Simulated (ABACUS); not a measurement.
**Ge: geometry relaxation (part 1 of 4)**

System: Ge (2 atoms in the cell).
Method: Kohn-Sham DFT of a periodic cell, rSCAN, SG15 ONCV 1.2 PBE, no spin polarisation (ABACUS 3.10.1).

The structure derives from a Materials Project entry.

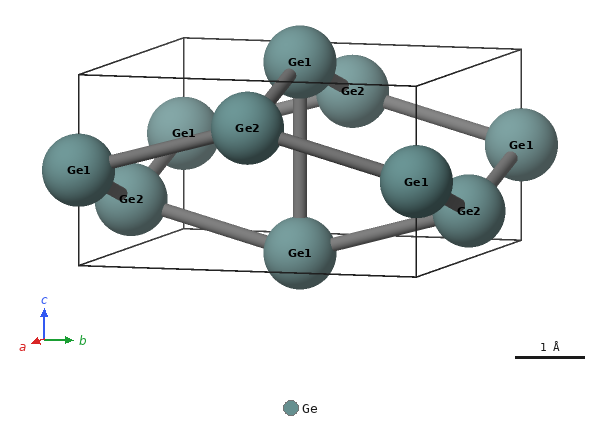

The input geometry (ball-and-stick view of the cell 2 times as large as that of the calculation, set on its symmetry axes, seen slightly off an axis; atoms are numbered from 1 in the order of the input).

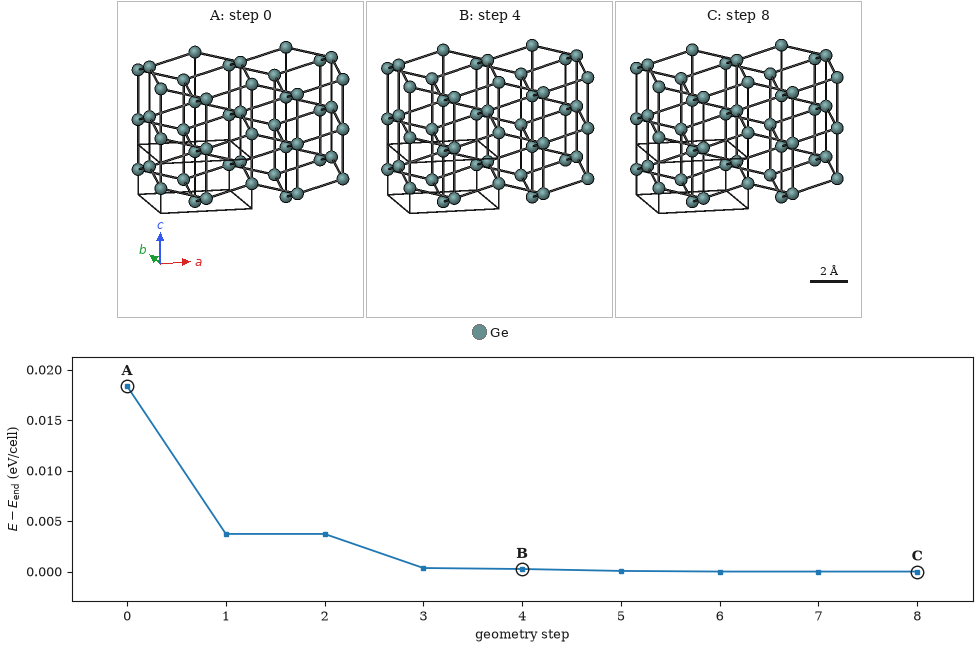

Frames of the relaxation (ball-and-stick view of the cell 2 times as large as that of the calculation, set on its symmetry axes, repeated 2 × 1 × 3, seen slightly off an axis) above the curves, on which the letters mark them (steps are counted from 0).

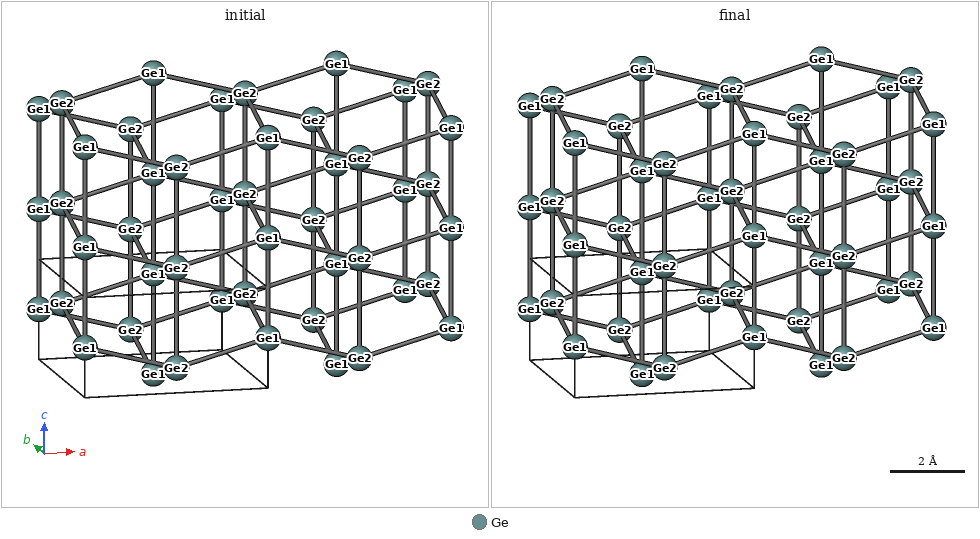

Before (left) and after (right) the relaxation, at one scale (ball-and-stick view of the cell 2 times as large as that of the calculation, set on its symmetry axes, repeated 2 × 1 × 3, seen slightly off an axis). The atoms keep their places relative to the cell (all moves are under 0.005 Å). The volume changes by −2.5 %, with a = b 5.149 → 5.044 Å (−2.0 %), c 2.795 → 2.841 Å (+1.7 %). Among the contacts that change: Ge1–Ge2 2.668 → 2.620 Å, Ge1–Ge1 2.795 → 2.841 Å. The space group stays I4_1/amd (No. 141). The energy falls by 18.4 meV per cell of the calculation in 8 geometry steps. All forces vanish by symmetry, so only the cell relaxes. Pressure: −2.07 GPa at the start and 0.01 GPa at the end. (Atoms are counted from 1 in the order of the input.)

These pictures come from the run below.

## Input file
```
INPUT_PARAMETERS
suffix              Ge
calculation         cell-relax
basis_type          pw
pseudo_dir          ./
symmetry            1
dft_functional      MGGA_X_RSCAN+MGGA_C_RSCAN
ecutwfc             91
pseudo_rcut         10
nspin               1
nbands              18
ks_solver           dav
smearing_method     fd
smearing_sigma      0.00367493
scf_thr             1e-08
scf_nmax            100
mixing_type         broyden
mixing_beta         0.7
cal_force           1
cal_stress          1
mixing_tau          1
relax_nmax          60
force_thr_ev        0.01
relax_method        cg
out_stru            1
stress_thr          0.2
kpar                4
```

## File STRU
```
ATOMIC_SPECIES
Ge 72.6300 Ge_ONCV_PBE-1.2.upf

LATTICE_CONSTANT
1.8897261246

LATTICE_VECTORS
-2.5744897190 2.5744897190 1.3974126432
2.5744897190 -2.5744897190 1.3974126432
2.5744897190 2.5744897190 -1.3974126432

ATOMIC_POSITIONS
Direct

Ge
0.0
2
0.5000000000 0.5000000000 0.0000000000 1 1 1
0.2500000000 0.7500000000 0.5000000000 1 1 1
```

## File KPT
```
K_POINTS
0
Gamma
7 7 7 0 0 0
```

Launched with:
```bash
OMP_NUM_THREADS=1 mpirun -np 4 abacus > log
```

## The program's output
```
ABACUS v3.10.1

               Atomic-orbital Based Ab-initio Computation at UStc

 ------------------------------------------------------------------------------------

 READING GENERAL INFORMATION
                           global_out_dir = OUT.Ge/
                           global_in_card = INPUT
                               pseudo_dir = ./
                              orbital_dir =
                                    DSIZE = 4
                                    GSIZE = 1

 READING UNITCELL INFORMATION
                                    ntype = 1
                  lattice constant (Bohr) = 1.88973
              lattice constant (Angstrom) = 1

 READING ATOM TYPE 1
                               atom label = Ge
                      L=0, number of zeta = 1
                      L=1, number of zeta = 1
                      L=2, number of zeta = 1
             number of atom for this type = 2

                        TOTAL ATOM NUMBER = 2
DIRECT COORDINATES
    atom                   x                   y                   z     mag                  vx                  vy                  vz
taud_Ge1            0.5000000000        0.5000000000        0.0000000000  0.0000        0.0000000000        0.0000000000        0.0000000000
taud_Ge2            0.2500000000        0.7500000000        0.5000000000  0.0000        0.0000000000        0.0000000000        0.0000000000

                          Volume (Bohr^3) = 250.014
                             Volume (A^3) = 37.0481

 Lattice vectors: (Cartesian coordinate: in unit of a_0)
             -2.57449            +2.57449            +1.39741
             +2.57449            -2.57449            +1.39741
             +2.57449            +2.57449            -1.39741
 Reciprocal vectors: (Cartesian coordinate: in unit of 2 pi/a_0)
                   +0           +0.194213           +0.357804
            +0.194213                  +0           +0.357804
            +0.194213           +0.194213                  +0
 The esolver type has been set to : ksdft_pw

                PAO radial cut off (Bohr) = 10

 Read in pseudopotential file is Ge_ONCV_PBE-1.2.upf
                     pseudopotential type = NC
          exchange-correlation functional = PBE
                 nonlocal core correction = 0
                        valence electrons = 14
                                     lmax = 2
                           number of zeta = 0
                     number of projectors = 6
                           L of projector = 0
                           L of projector = 0
                           L of projector = 1
                           L of projector = 1
                           L of projector = 2
                           L of projector = 2
 XC functional updated to : MGGA_X_RSCAN+MGGA_C_RSCAN
          exchange-correlation functional = MGGA_X_RSCAN+MGGA_C_RSCAN
     initial pseudo atomic orbital number = 0

 SETUP THE ELECTRONS NUMBER
            electron number of element Ge = 14
      total electron number of element Ge = 28
            AUTOSET number of electrons:  = 28
                           occupied bands = 14
                                   NBANDS = 18
                                   NLOCAL = 18

%%%%%%%%%%%%%%%%%%%%%%%%%%%%%%%%%%%%%%%%%%%%%%%%%%%%%%%%%%%%%%%%%%%%%%%%%%%%%%%%%%%%%%%%%%%%%%%%%%%%%%%%%%
 Warning: the number of valence electrons in pseudopotential > 4 for Ge: [Ar] 3d10 4s2 4p2
 Pseudopotentials with additional electrons can yield (more) accurate outcomes, but may be less efficient.
 If you're confident that your chosen pseudopotential is appropriate, you can safely ignore this warning.
%%%%%%%%%%%%%%%%%%%%%%%%%%%%%%%%%%%%%%%%%%%%%%%%%%%%%%%%%%%%%%%%%%%%%%%%%%%%%%%%%%%%%%%%%%%%%%%%%%%%%%%%%%

 SETUP THE PLANE WAVE BASIS
 energy cutoff for charge/potential (unit:Ry) = 364
            fft grid for charge/potential = [ 45, 45, 45 ]
                        fft grid division = [ 1, 1, 1 ]
        big fft grid for charge/potential = [ 45, 45, 45 ]
                                     nbxx = 91125
                                     nrxx = 91125

 SETUP PLANE WAVES FOR CHARGE/POTENTIAL
                    number of plane waves = 29337
                         number of sticks = 1053

 PARALLEL PW FOR CHARGE/POTENTIAL
     PROC   COLUMNS(POT)             PW
        1           1053          29337
 --------------- sum -------------------
        1           1053          29337
                            number of |g| = 1692
                                  max |g| = 32.925
                                  min |g| = 0

----------- Double Check Mixing Parameters Begin ------------
mixing_type: broyden
mixing_beta: 0.7
mixing_gg0: 1
mixing_gg0_min: 0.1
mixing_ndim: 8
----------- Double Check Mixing Parameters End ------------

 LATTICE VECTORS: (CARTESIAN COORDINATE: IN UNIT OF A0)
             -2.57449            +2.57449            +1.39741
             +2.57449            -2.57449            +1.39741
             +2.57449            +2.57449            -1.39741
                       right hand lattice = 1
                                   NORM_A = 3.89984
                                   NORM_B = 3.89984
                                   NORM_C = 3.89984
                           ALPHA (DEGREE) = 97.377
                           BETA  (DEGREE) = 97.377
                           GAMMA (DEGREE) = 138.005

 The lattice vectors have been changed (STRU_SIMPLE.cif)

(for optimal symmetric configuration:)
                             BRAVAIS TYPE = 6
                     BRAVAIS LATTICE NAME = 06. Tetrogonal I (body-centered)
                                    ibrav = 6
                                    IBRAV = 6
                                  BRAVAIS = BODY CENTERED TETROGONAL CELL
                       LATTICE CONSTANT A = 5.14898
                                C/A RATIO = 0.542792
Original cell was already a primitive cell.
                        ROTATION MATRICES = 16
              PURE POINT GROUP OPERATIONS = 8
                   SPACE GROUP OPERATIONS = 16
                                       C2 = 3
                                       C3 = 0
                                       C4 = 0
                                       C6 = 0
                                       S1 = 2
                                       S3 = 0
                                       S4 = 2
                                       S6 = 0
                              POINT GROUP = D_2d
               POINT GROUP IN SPACE GROUP = D_4h

 SETUP K-POINTS
                                    nspin = 1
                   Input type of k points = Monkhorst-Pack(Gamma)
                                   nkstot = 343
                       right hand lattice = 1
(for reciprocal lattice: )
                             BRAVAIS TYPE = 6
                     BRAVAIS LATTICE NAME = 06. Tetrogonal I (body-centered)
                                    ibrav = 6
                       right hand lattice = 1
(for k-lattice: )
                             BRAVAIS TYPE = 6
                     BRAVAIS LATTICE NAME = 06. Tetrogonal I (body-centered)
                                    ibrav = 6
                       right hand lattice = 1
                        ROTATION MATRICES = 16
                               nkstot_ibz = 40
K-POINTS REDUCTION ACCORDING TO SYMMETRY
     IBZ    DIRECT_X    DIRECT_Y    DIRECT_Z  WEIGHT  ibz2bz
       1  0.00000000  0.00000000  0.00000000  0.0029       0
       2 -0.14285714  0.00000000  0.14285714  0.0233       1
       3 -0.28571429  0.00000000  0.28571429  0.0233       2
       4 -0.42857143  0.00000000  0.42857143  0.0233       3
       5 -0.14285714 -0.14285714  0.28571429  0.0233       8
       6 -0.14285714 -0.28571429  0.42857143  0.0466       9
       7  0.42857143  0.14285714  0.42857143  0.0466      10
       8 -0.14285714  0.42857143 -0.28571429  0.0466      11
       9 -0.14285714  0.28571429 -0.14285714  0.0466      12
      10 -0.14285714  0.14285714  0.00000000  0.0117      13
      11  0.28571429  0.28571429  0.42857143  0.0233      16
      12  0.42857143  0.28571429  0.28571429  0.0466      17
      13 -0.28571429  0.42857143 -0.14285714  0.0466      18
      14 -0.28571429  0.28571429  0.00000000  0.0117      19
      15  0.42857143  0.42857143  0.14285714  0.0233      24
      16 -0.42857143  0.42857143  0.00000000  0.0117      25
      17 -0.14285714 -0.14285714  0.42857143  0.0233      57
      18  0.42857143  0.14285714  0.28571429  0.0466      58
      19 -0.14285714  0.14285714  0.14285714  0.0117      62
      20  0.28571429  0.28571429  0.28571429  0.0233      65
      21  0.42857143  0.28571429  0.14285714  0.0233      66
      22 -0.28571429  0.28571429  0.14285714  0.0233      68
      23 -0.28571429  0.14285714  0.28571429  0.0233      69
      24 -0.42857143  0.42857143  0.14285714  0.0233      74
      25 -0.42857143  0.28571429  0.28571429  0.0466      75
      26 -0.42857143  0.14285714  0.42857143  0.0233      76
      27  0.42857143  0.42857143  0.28571429  0.0233      81
      28  0.42857143  0.28571429  0.42857143  0.0466      82
      29  0.42857143  0.14285714 -0.42857143  0.0233      83
      30  0.28571429  0.28571429 -0.42857143  0.0233      89
[... 10 further k points ...]

                               nkstot now = 40
[... K-POINTS DIRECT COORDINATES: 40 rows ...]

           k-point number in this process = 10
       minimum distributed K point number = 10
[... stars of the k points ...]

[... K-POINTS CARTESIAN COORDINATES: 10 rows ...]

[... K-POINTS DIRECT COORDINATES: 10 rows ...]

 SETUP PLANE WAVES FOR WAVE FUNCTIONS
     energy cutoff for wavefunc (unit:Ry) = 91
              fft grid for wave functions = [ 45, 45, 45 ]
                    number of plane waves = 4885
                         number of sticks = 315

 PARALLEL PW FOR WAVE FUNCTIONS
     PROC   COLUMNS(POT)             PW
        1            315           4885
 --------------- sum -------------------
        1            315           4885

 SETUP NONLOCAL PSEUDOPOTENTIALS IN PLANE WAVE BASIS
 Ge non-local projectors:
 projector 1 L=0
 projector 2 L=0
 projector 3 L=1
 projector 4 L=1
 projector 5 L=2
 projector 6 L=2
      TOTAL NUMBER OF NONLOCAL PROJECTORS = 36

 Init Non-Local PseudoPotential table :
 Init Non-Local-Pseudopotential done.

                                     npwx = 3681

 -------------------------------------------
 STEP OF RELAXATION : 1
 -------------------------------------------
                                 init_chg = atomic

 PW ALGORITHM --------------- ION=   1  ELEC=   1--------------------------------
 Notice: Threshold on eigenvalues was too large.
 hsover_error=0.28 > DRHO=0.0262616
 Origin diag ethr = 0.01
 New diag ethr = 9.37914e-05

 Density error is 0.0241072416512
                          Error Threshold = 9.37914014828e-05
----------------------------------------------------------
     Energy           Rydberg                 eV
----------------------------------------------------------
 E_KohnSham     -281.3454456242      -3827.9011668382
 E_Harris       -281.4751420529      -3829.6657772785
 E_Fermi        0.9813180531         13.3515170727
----------------------------------------------------------

 PW ALGORITHM --------------- ION=   1  ELEC=   2--------------------------------

 Density error is 0.000413563358829
                          Error Threshold = 8.60972916114e-05
----------------------------------------------------------
     Energy           Rydberg                 eV
----------------------------------------------------------
 E_KohnSham     -281.4550802960      -3829.3928230725
 E_Harris       -280.7708944681      -3820.0839973223
 E_Fermi        1.0107674297         13.7521963968
----------------------------------------------------------

 PW ALGORITHM --------------- ION=   1  ELEC=   3--------------------------------

 Density error is 0.000146265292759
                          Error Threshold = 1.47701199582e-06
----------------------------------------------------------
     Energy           Rydberg                 eV
----------------------------------------------------------
 E_KohnSham     -281.4656133352      -3829.5361324241
 E_Harris       -281.3381725381      -3827.8022114255
 E_Fermi        1.0128286484         13.7802407157
----------------------------------------------------------

 PW ALGORITHM --------------- ION=   1  ELEC=   4--------------------------------

 Density error is 3.44502257224e-05
                          Error Threshold = 5.2237604557e-07
----------------------------------------------------------
     Energy           Rydberg                 eV
----------------------------------------------------------
 E_KohnSham     -281.4660789652      -3829.5424676445
 E_Harris       -281.4638445742      -3829.5120671961
 E_Fermi        1.0148694446         13.8080071725
----------------------------------------------------------

 PW ALGORITHM --------------- ION=   1  ELEC=   5--------------------------------

 Density error is 1.6814279446e-06
                          Error Threshold = 1.23036520437e-07
----------------------------------------------------------
     Energy           Rydberg                 eV
----------------------------------------------------------
 E_KohnSham     -281.4660938283      -3829.5426698675
 E_Harris       -281.4645987274      -3829.5223279761
 E_Fermi        1.0147666816         13.8066090098
----------------------------------------------------------

 PW ALGORITHM --------------- ION=   1  ELEC=   6--------------------------------

 Density error is 3.80521574597e-09
                          Error Threshold = 6.00509980213e-09
----------------------------------------------------------
     Energy           Rydberg                 eV
```

The rSCAN cell relaxation behind this (2 atoms in its input) took 3 min of wall time on 4 MPI ranks of Intel Xeon Platinum 8488C (Sapphire Rapids). The host was shared, so the time is rough.
